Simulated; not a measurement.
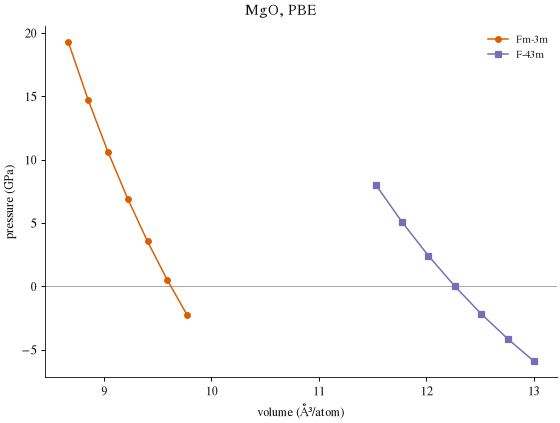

**Figure.** Pressure against volume, with one curve for each structure, for MgO.

Settings that differ: Fm-3m: k mesh 11×11×11; F-43m: k mesh 10×10×10.

The fitted equilibrium volumes, smallest first, are Fm-3m 9.620, F-43m 12.266 Å³/atom. The fitted bulk moduli, smallest first, are F-43m 114.3, Fm-3m 150.5 GPa. For Fm-3m, the pressure falls from 19.28 GPa at volume 8.6681 Å³/atom to −2.28 GPa at 9.7747 Å³/atom, and changes sign near 9.62 Å³/atom. For F-43m, the pressure falls from 8.02 GPa at volume 11.53 Å³/atom to −5.91 GPa at 13.00 Å³/atom, and changes sign near 12.27 Å³/atom.

Computed with an electronic-structure code: plane-wave DFT, no spin polarisation; energies at scaled volumes of the given cell, shape and fractions fixed, counted from the fit's minimum, third-order Birch-Murnaghan fit. Level: PBE.

```
       setting        value
   occupations  Fermi–Dirac
smearing width      0.05 eV
    potentials   built-in PAW
   wave cutoff       420 eV
density cutoff      1680 eV
```

Of two timed runs behind this (PBE equation of state; inputs of 2 atoms), the shorter took 7.4 s of wall time and the longer 11 s, on one thread of Intel Xeon at 2.3 GHz. The hosts were shared with other jobs. The program was a development build.
